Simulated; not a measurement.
Consider CeZn.

```yaml
crystal:
  lattice:
    - [3.70000, 0.00000, 0.00000]
    - [0.00000, 3.70000, 0.00000]
    - [0.00000, 0.00000, 3.70000]
  atoms:
    - { symbol: Ce, position: [0.50000, 0.50000, 0.50000] }
    - { symbol: Zn, position: [0.00000, 0.00000, 0.00000] }
```

Space group Pm-3m; computed pressure about −3 GPa in this cell; no Hubbard U on the f states and no spin–orbit coupling.

These are results of Kohn-Sham DFT of a periodic cell, PBE, built-in PAW, not measurements.

**What can the converged valence pseudo-density and electron localisation function tell about the bonding?**

Ce–Zn (3.20 Å): ρ is about 0.14 e/Å³ halfway; the ELF is about 0.15 at the midpoint (no shared electron pair shows on this line).

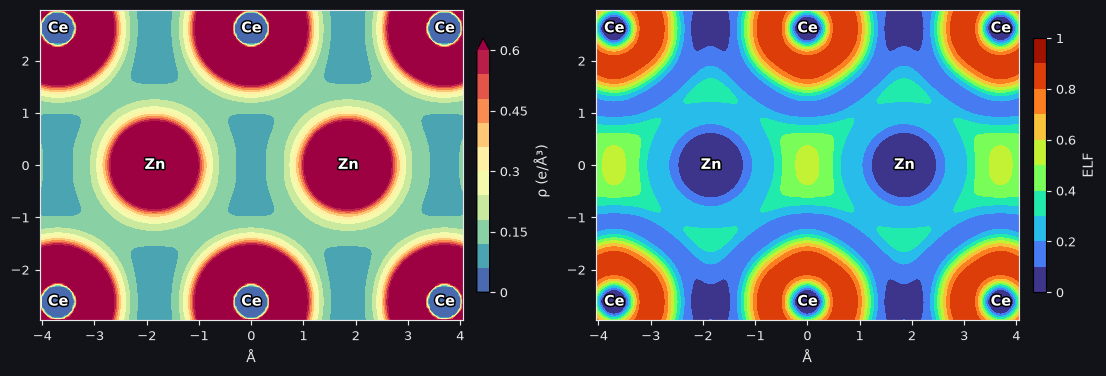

Computed valence pseudo-density and electron localisation function on the (110) plane of the conventional cell, in this order. 

In a PAW calculation such maps are meaningful between the atoms, not at the nuclei.

Run time: the PBE single point behind this (2 atoms in its input) took 0.97 s (wall time) on 2 threads of Arm Neoverse V2, with a peak memory of 0.32 GiB. The host was shared, and the program was a development build.
